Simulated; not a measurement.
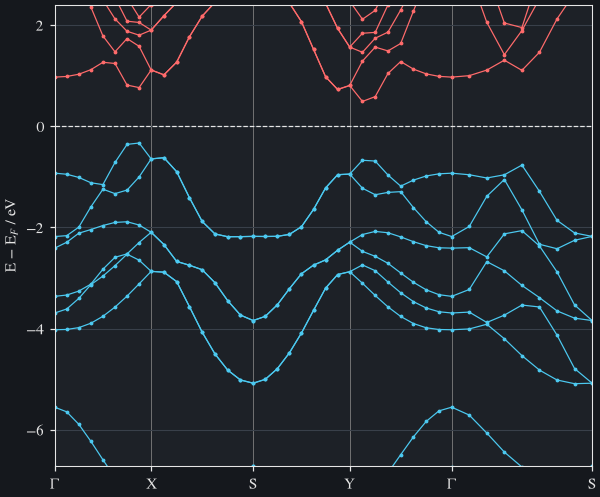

Band structure. Energies are counted from the Fermi level.

Which of these calculations gave it?
A. NiO2 (slab), 3 atoms in the cell, 1H type; PBE+D3(BJ)
B. PtSe2 (slab), 3 atoms in the cell; HSE06+D3(BJ)
C. SnSe (slab), 4 atoms in the cell, puckered type, biaxial strain −0.020, atoms relaxed; PBE+D3(BJ)

C. The bands leave a gap. The gap along this path is 0.82 eV and indirect, from the valence-band top between Γ and X to the conduction-band bottom between Y and Γ; the smallest direct gap is 1.09 eV, between Γ and X. The direct gaps are 1.75 eV at Y, 1.90 eV at Γ and 1.76 eV at X.

Method: DFT PBE+D3(BJ), scalar-relativistic, plane waves, PAW, no spin polarisation, 6×8×1 k mesh, Gaussian smearing of 0.02 eV.

Time and hardware: 3 timed runs behind this took 55 s to 4.6 min of wall time each, on 2 threads of Intel Xeon 6975P-C (Granite Rapids) or Intel Xeon Platinum 8375C (Ice Lake). Shared hosts; development build.
